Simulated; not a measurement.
A periodic structure is given below.

```
B N
1.0
     2.50768    0.00000    0.00000
     0.00000    6.67896    0.00000
     0.00000    0.00000    9.67533
B N
8 8
Direct
  0.00000 0.00000 0.25278
  0.50000 0.00000 0.92526
  0.00000 0.00000 0.70110
  0.50000 0.00000 0.47694
  0.50000 0.50000 0.25278
  0.00000 0.50000 0.92526
  0.50000 0.50000 0.70110
  0.00000 0.50000 0.47694
  0.00000 0.00000 0.85062
  0.50000 0.00000 0.62646
  0.00000 0.00000 0.40230
  0.50000 0.00000 0.17814
  0.50000 0.50000 0.85062
  0.00000 0.50000 0.62646
  0.50000 0.50000 0.40230
  0.00000 0.50000 0.17814
```

What would you see if this were drawn?

Its composition is BN. It belongs to space group Cmm2 (No. 35) and has a base-centred orthorhombic lattice. Atoms per cell: 16 (8 B, 8 N). Counting contacts within bonding distance, the coordination numbers are B 2 to 3 (mean 2.8) and N 2 to 3 (mean 2.8). The bonds build BN chains along [100].

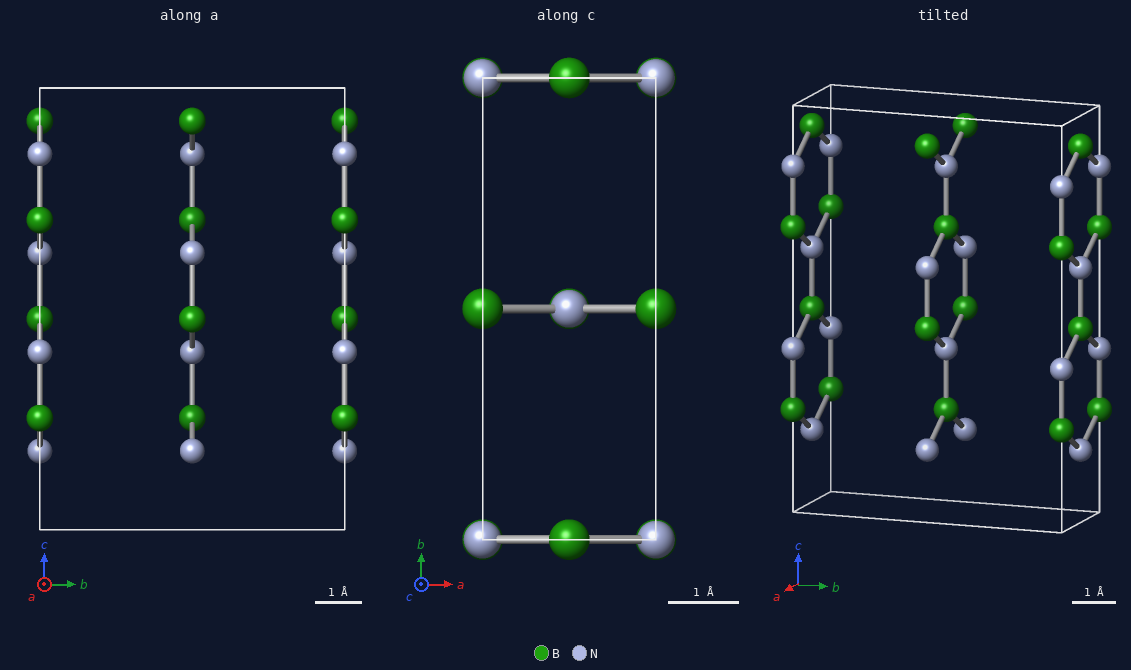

An orthographic ball-and-stick view of the structure, along the a axis, along the c axis and slightly off an axis. The frame is the conventional unit cell; atoms at its boundary are shown with their periodic copies.

The model was built from a structure listed in the Materials Project. The crystal was then opened or pressed together across a cut. It was run through an electronic-structure code as a DFT input.

At this level of theory the cell isn't at rest (stretched, at -7 GPa and forces up to 3.5 eV/Å), so its distances can differ from those at equilibrium, the more so the softer the solid.

Timing: the PBE+D3(BJ) single point behind this (8 atoms in its input) needed 3 s (wall time) on 2 threads of Intel Xeon 6975P-C (Granite Rapids), with a peak memory of 0.4 GiB. Command: `dft run input.yaml --threads 2 --pin off --max-ram 5120MiB --backend cpu --events-out ev --progress --plain --runs-dir out`. The host was shared with other jobs. The program was a development build.
